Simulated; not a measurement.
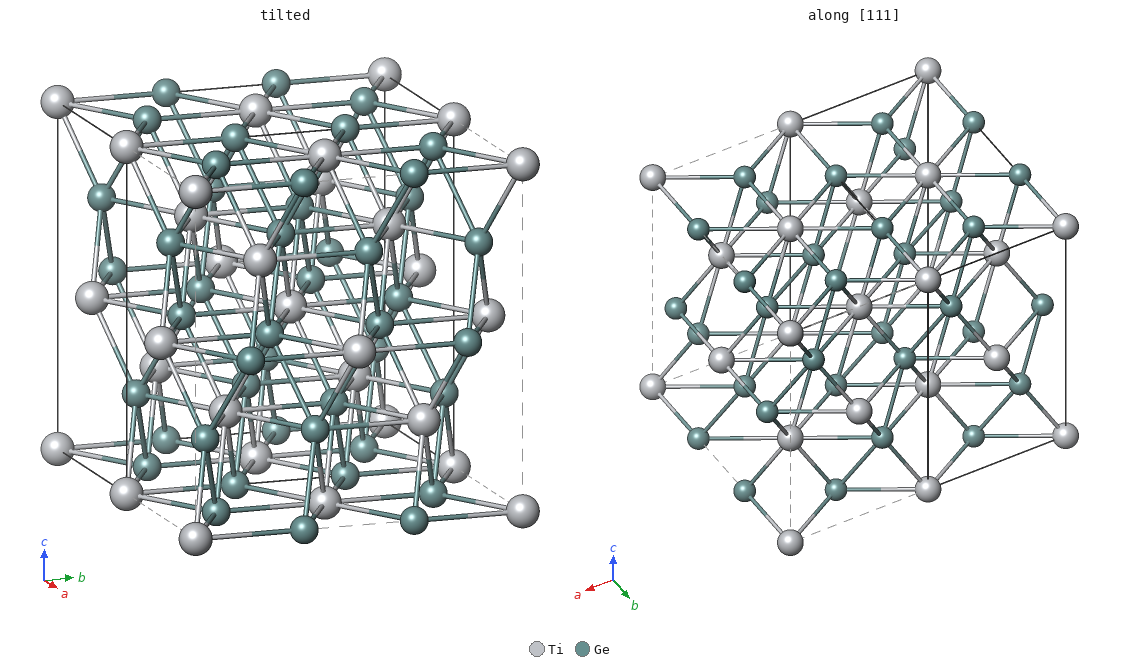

Ball-and-stick drawing of the structure, looking slightly off an axis and along [111]. The picture spans 2×1×1 cells, one conventional unit cell being drawn with solid lines.

- The solid is TiGe2.
- Space group Fddd (No. 70), lattice face-centred orthorhombic.
- The cell holds 24 atoms (8 Ti, 16 Ge), Z = 8.

The structure comes from a structure as deposited in the Crystallography Open Database. It was relaxed with DFT PBEsol, scalar-relativistic, plane waves, PAW under a constraint or pressure on the cell, so some stress remains.

Cost: the run behind this needed 3.8 min of wall time on one thread of Intel Xeon Platinum 8259CL (Skylake/Cascade Lake). Shared host; development build.
